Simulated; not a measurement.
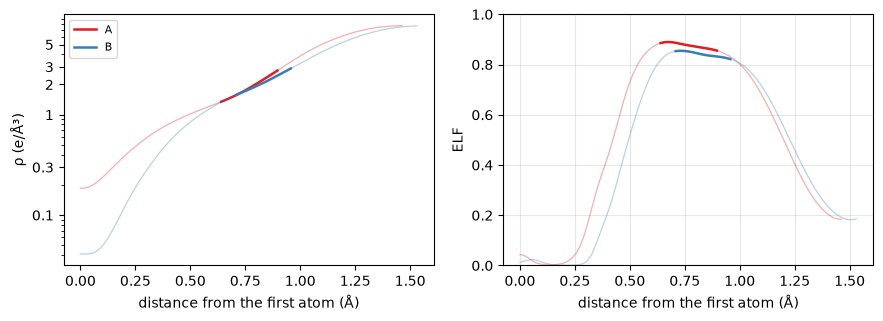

The picture shows: BPO$_{4}$. Valence pseudo-density and electron localisation function along straight lines between neighbouring atoms. Thin, pale parts lie inside the atomic spheres.

Space group I-4.

All numbers below come from an electronic-structure code, DFT r2SCAN, scalar-relativistic, plane waves, PAW.

The density is the valence pseudo-density of a PAW calculation; it isn't the true density close to the nuclei.

```
B P O
1.0
     4.35201    0.00000    0.00000
     0.00000    4.35201    0.00000
     0.00000    0.00000    6.66042
B P O
2 2 8
Direct
  0.00000 0.50000 0.25000
  0.50000 0.00000 0.75000
  0.00000 0.00000 0.00000
  0.50000 0.50000 0.50000
  0.13858 0.25857 0.12693
  0.63858 0.75857 0.62693
  0.75857 0.36142 0.37307
  0.25857 0.86142 0.87307
  0.36142 0.24143 0.62693
  0.86142 0.74143 0.12693
  0.24143 0.63858 0.37307
  0.74143 0.13858 0.87307
```

### Which curve belongs to which contact (B–O and P–O)? The first atom named is at distance zero.

Curve A: B–O (1.46 Å): ρ is about 1.7 e/Å³ halfway; the ELF peaks at about 0.90 between the atoms (a polar covalent bond). Curve B: P–O (1.53 Å): ρ is about 1.8 e/Å³ halfway; the ELF peaks at about 0.85 between the atoms: a polar covalent bond.

Timing: a run of the r2SCAN single point behind this (6 atoms in its input) took 99 s (wall time) on 2 threads of Arm Neoverse V2, with a peak memory of 0.71 GiB. The command was `dft run input.yaml --threads 2 --pin off --max-ram 5120MiB --backend cpu --events-out ev --progress --plain --runs-dir out`. The host was shared, so the time is rough. The program was a development build.
